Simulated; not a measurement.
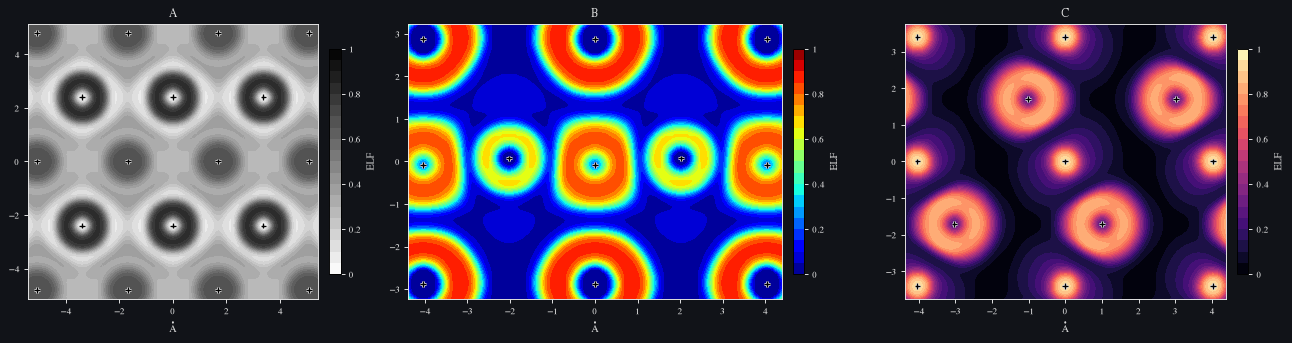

The ELF of 3 systems, each on a plane through atoms (crosses mark nuclei in the plane).

Level of theory: Kohn-Sham DFT of a periodic cell, PBE, built-in PAW.

System 1: ZrPt, the (011) plane of the conventional cell. Space group Pm-3m; a structure from a database of computed crystals, not necessarily the ambient phase; computed pressure about −4 GPa in this cell.

System 2: CuO, the (011) plane of the conventional cell. Space group Cccm; a structure from a database of computed crystals, not necessarily the ambient phase; computed pressure about −4 GPa in this cell.

System 3: BaTiO3, the (010) plane of the conventional cell. Space group Amm2; not relaxed (largest force 0.4 eV/Å); computed pressure about −4 GPa in this cell.

```cif
data_structure
_symmetry_space_group_name_H-M 'P 1'
_symmetry_Int_Tables_number 1
_cell_length_a 4.0379
_cell_length_b 5.7485
_cell_length_c 5.7652
_cell_angle_alpha 90.000
_cell_angle_beta 90.000
_cell_angle_gamma 90.000
_cell_volume 133.82
loop_
_atom_site_label
_atom_site_type_symbol
_atom_site_fract_x
_atom_site_fract_y
_atom_site_fract_z
_atom_site_occupancy
Ba1 Ba 0.00000 0.00000 0.00000 1
Ba2 Ba 0.00000 0.50000 0.50000 1
Ti1 Ti 0.50000 0.50000 0.01240 1
Ti2 Ti 0.50000 0.00000 0.51240 1
O1 O 0.50000 0.74330 0.24854 1
O2 O 0.50000 0.24330 0.74854 1
O3 O 0.50000 0.25670 0.24854 1
O4 O 0.50000 0.75670 0.74854 1
O5 O 0.00000 0.00000 0.48740 1
O6 O 0.00000 0.50000 0.98740 1
```

Match each panel to its system.

Panel A is system 1, ZrPt: the plane holds Pt and Zr. Zr–Pt (2.93 Å): the ELF is about 0.30 at the midpoint (no localised pair shows between them). Panel B is system 3, BaTiO3: the plane holds Ba, Ti and O. Ba–O (2.81 Å): the ELF is about 0.10 at the midpoint: a largely ionic contact. Panel C is system 2, CuO: the plane holds Cu and O. Cu–O (1.98 Å): the ELF peaks at about 0.85 in the valence shell of O, 0.6 Å from its nucleus, and is about 0.20 at the midpoint: no shared electron pair shows on this line.

Cost: 3 timed runs behind this (PBE single point; inputs of 2 to 5 atoms) took 2.5 to 14 s of wall time each, on 2 threads of AMD EPYC (Zen 3) or AMD EPYC 7R43 (Zen 3). Launch command of the longest: `dft run input.yaml --threads 2 --pin off --max-ram 5632MiB --backend cpu --events-out ev --progress --plain --runs-dir out`. The hosts were shared, so the times are rough. The program was a development build.
